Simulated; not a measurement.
# SiC: what the fields show

Input file:

```
crystal:
  lattice:
    - [0.0, -2.1644105396, -2.3159192774]
    - [0.0, 2.1644105396, -2.3159192774]
    - [4.3288210792, 0.0, 0.0]
  atoms:
    - { symbol: Si, position: [0.5110884694, 0.5110884694, 0.5] }
    - { symbol: Si, position: [-0.0110884694, -0.0110884694, 0.0] }
    - { symbol: C, position: [0.0075067962, 0.4924932038, 0.25] }
    - { symbol: C, position: [0.4924932038, 0.0075067962, 0.75] }
basis:
  ecutwfc: 520.0
kpoints:
  mp_grid: { grid: [10, 10, 6] }
hamiltonian:
  xc: lda
  pseudopotentials: { kind: paw, paw: { folder: soft_1 } }
scf:
  occupations: { method: gaussian, width: 0.05 }
output:
  forces: true
  stress: true
  eigenvalues: true
  write_density: true
  write_potential: true
  elf: true
  volumetric_format: npy
```

Launched as:

```sh
dft run input.yaml --threads 1 --pin off --max-ram 2048MiB --backend cpu --events-out ev --progress --plain --runs-dir out
```

Below, planes, directions and counts refer to the conventional cell (a = 4.33 Å, b = 4.63 Å, c = 4.33 Å, α = 90.00°, β = 90.00°, γ = 90.00°).

Space group C222₁; changed on purpose from its base cell (mode 4 frozen in at -0.048 Å, normal strain along y +0.0700); not relaxed (largest force 0.6 eV/Å); computed pressure about −14 GPa in this cell; PAW files of the earlier set (soft_1).

The calculation used an electronic-structure code, DFT LDA, scalar-relativistic, plane waves, PAW.

In a PAW calculation such maps are meaningful between the atoms, not at the nuclei.

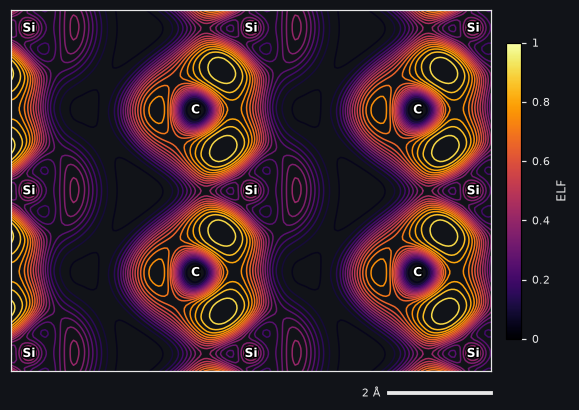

Figure 1. Electron localisation function on the (11̄0) plane of the conventional cell.

### What does the map show?

- Atoms in the plane: Si and C.
- Si–C (1.91 Å): the ELF peaks at about 0.95 between the atoms; localised, covalent bonding.

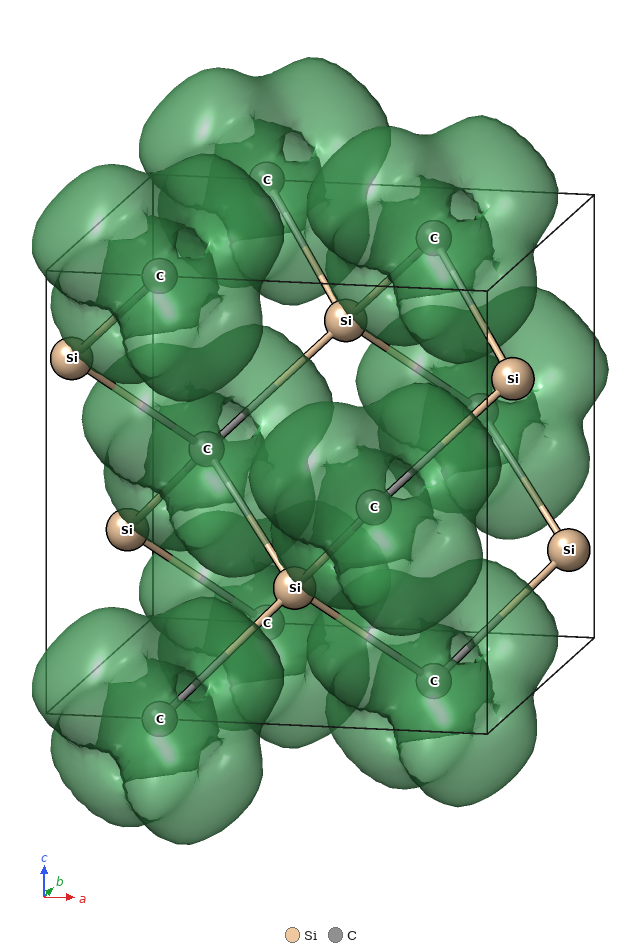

Figure 2. Isosurface of the ELF at 0.7 (green), seen slightly off an axis. Core shells and regions of very low density are left out. Sticks mark near contacts.

### Identify the bonds, lone pairs and shells in this picture.

The surface consists of four regions on C in which the atom's valence shell and bonds are merged, counted in one cell of 8 atoms. Regions shared between cells count once.

### Does the calculation give a band gap?

It is gapped, with a Kohn–Sham gap of 0.99 eV on the k-point mesh (the band edges may lie off the mesh, which would make the gap smaller).

The LDA single point behind this (4 atoms in its input) took 3.7 s on one thread of AMD EPYC 9R45 (Zen 5), with a peak memory of 0.44 GiB. The host was shared, and the program was a development build.
